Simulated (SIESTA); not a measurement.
System: MgZnO₂ (space group R-3m).

Method: DFT in numerical atomic orbitals with pseudopotentials, no spin polarisation; energies at scaled volumes of the given cell, shape and fractions fixed, counted from the fit's minimum, third-order Birch-Murnaghan fit (SIESTA 5.4.2). All runs: no spin polarisation.

- k mesh: 10×10×10
- occupations: Fermi–Dirac
- smearing width: 0.05 eV
- potentials: PseudoDojo 0.4 standard, converted to PSML, two zetas on semicore shells

What does the calculation give for the energy against volume, with one curve for each functional? The cases: PBEsol; PBE.

The fitted equilibrium volumes, smallest first, are PBEsol 9.633, PBE 9.992 Å³/atom. The fitted bulk moduli, smallest first, are PBE 160.3, PBEsol 173.3 GPa.

PBEsol:
```json
{"volume (Å³/atom)": "9.33", "energy (meV/atom)": "5.54"}
{"volume (Å³/atom)": "9.52", "energy (meV/atom)": "0.79"}
{"volume (Å³/atom)": "9.72", "energy (meV/atom)": "0.43"}
{"volume (Å³/atom)": "9.92", "energy (meV/atom)": "4.32"}
{"volume (Å³/atom)": "10.12", "energy (meV/atom)": "12.26"}
{"volume (Å³/atom)": "10.32", "energy (meV/atom)": "23.61"}
{"volume (Å³/atom)": "10.52", "energy (meV/atom)": "37.81"}
```

PBE:
```json
{"volume (Å³/atom)": "9.33", "energy (meV/atom)": "24.78"}
{"volume (Å³/atom)": "9.52", "energy (meV/atom)": "11.97"}
{"volume (Å³/atom)": "9.72", "energy (meV/atom)": "3.76"}
{"volume (Å³/atom)": "9.92", "energy (meV/atom)": "0.11"}
{"volume (Å³/atom)": "10.12", "energy (meV/atom)": "0.82"}
{"volume (Å³/atom)": "10.32", "energy (meV/atom)": "5.18"}
{"volume (Å³/atom)": "10.52", "energy (meV/atom)": "12.61"}
```

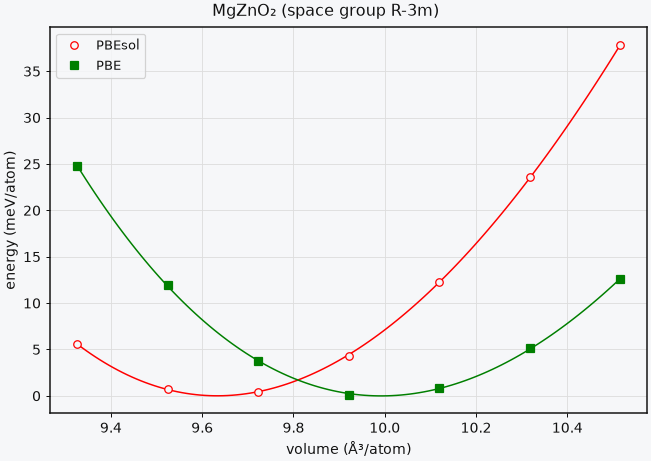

Note: mulliken charges of long orbitals; short basis over semicore shells; valence orbitals made in semicore potential; the atomic fractions, and in a volume scan the shape, are frozen while scaling, which makes layered, chain and framework solids too stiff.

Wall-clock times with 4 atoms in the input: PBEsol single point (7 runs), 2.8 to 3.4 min each; PBE single point (7 runs), 2.8 to 3.3 min each; PBE equation of state, 21 min; PBEsol equation of state, 21 min. They ran on one thread of Arm Neoverse V1. Each time covers all that its run computed. The hosts were shared with other jobs.
